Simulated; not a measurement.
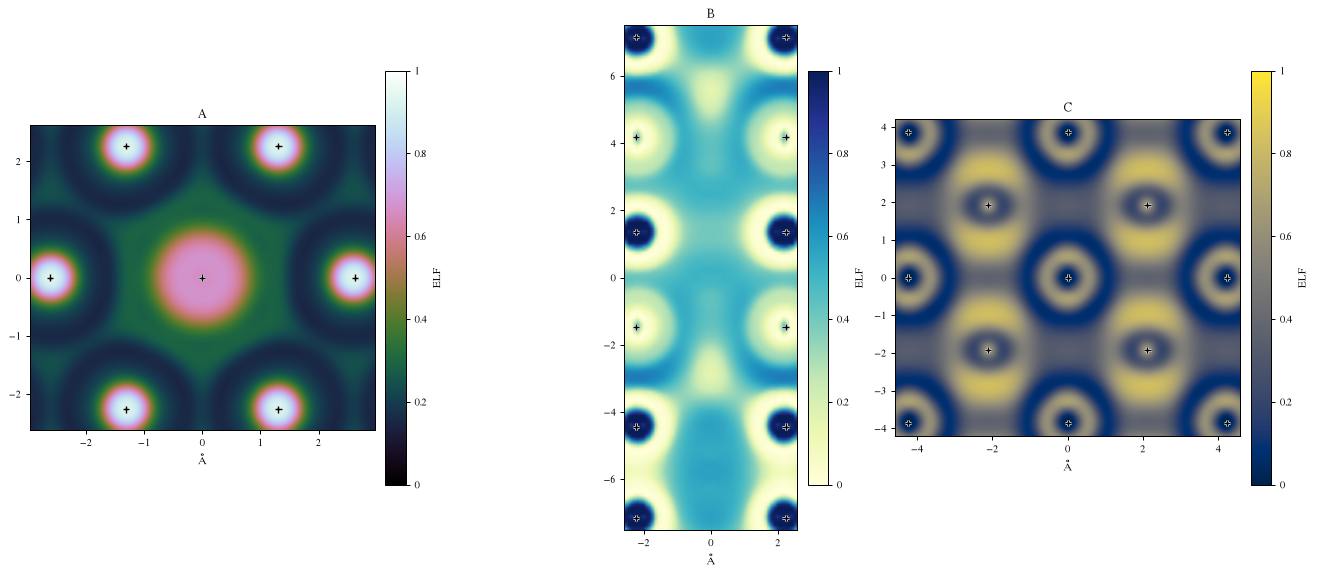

The ELF of 3 systems, each on a plane through atoms (crosses mark nuclei in the plane).

Method: DFT r2SCAN, scalar-relativistic, plane waves, PAW.

System 1: TiSi, the (100) plane of the conventional cell. Space group Cmmm; a structure from a database of computed crystals, not necessarily the ambient phase; changed on purpose from its base cell (strain +0.000 along x and y, +0.015 along z, atoms carried along); computed pressure about −4 GPa in this cell; computed without spin polarisation.

System 2: Li3Ga2, the (010) plane of the conventional cell. Space group R-3m; changed on purpose from its base cell (volume × 1.10, shape and atoms relaxed); computed pressure about −3 GPa in this cell; computed without spin polarisation.

```yaml
crystal:
  lattice:
    - [4.44863, 0.00000, 0.00000]
    - [-2.22431, 3.85262, 0.00000]
    - [0.00000, 0.00000, 14.33312]
  atoms:
    - { symbol: Li, position: [0.33333, 0.66667, 0.07143] }
    - { symbol: Li, position: [0.00000, 0.00000, 0.40476] }
    - { symbol: Li, position: [0.66667, 0.33333, 0.73810] }
    - { symbol: Li, position: [0.33333, 0.66667, 0.26190] }
    - { symbol: Li, position: [0.00000, 0.00000, 0.59524] }
    - { symbol: Li, position: [0.66667, 0.33333, 0.92857] }
    - { symbol: Li, position: [0.00000, 0.00000, 0.00000] }
    - { symbol: Li, position: [0.66667, 0.33333, 0.33333] }
    - { symbol: Li, position: [0.33333, 0.66667, 0.66667] }
    - { symbol: Ga, position: [0.66667, 0.33333, 0.13598] }
    - { symbol: Ga, position: [0.33333, 0.66667, 0.46932] }
    - { symbol: Ga, position: [0.00000, 0.00000, 0.80265] }
    - { symbol: Ga, position: [0.00000, 0.00000, 0.19735] }
    - { symbol: Ga, position: [0.66667, 0.33333, 0.53068] }
    - { symbol: Ga, position: [0.33333, 0.66667, 0.86402] }
```

System 3: Cu3Pt, the (111) plane of the conventional cell. Space group Pm-3m; computed pressure about −3 GPa in this cell; computed without spin polarisation.

Question: Which map belongs to which system?

Answer: Panel A is system 3, Cu3Pt: the plane holds Cu and Pt. Cu–Cu (2.62 Å): the ELF is about 0.20 at the midpoint (no localised pair shows between them). Panel B is system 2, Li3Ga2: the plane holds Li and Ga. Li–Li (2.73 Å): the ELF is about 0.10 at the midpoint: no localised pair shows between them. Panel C is system 1, TiSi: the plane holds Ti and Si. Ti–Si (2.87 Å): the ELF peaks at about 0.70 in the valence shell of Si, 1.0 Å from its nucleus, and is about 0.35 at the midpoint.

Run times: 3 timed runs behind this (inputs of 2 to 5 atoms) needed 49 s to 3.8 min of wall time each, on one thread of Arm Neoverse V1. For example: r2SCAN single point (2 atoms), 49 s; r2SCAN fixed-volume relaxation (5 atoms), 3.8 min. Launch command: `dft run input.yaml --threads 1 --pin off --max-ram 2560MiB --backend cpu --events-out ev --progress --plain --runs-dir out`. The times give a sense of scale, and aren't a controlled comparison. The hosts were shared, so the times are rough. The program was a development build.
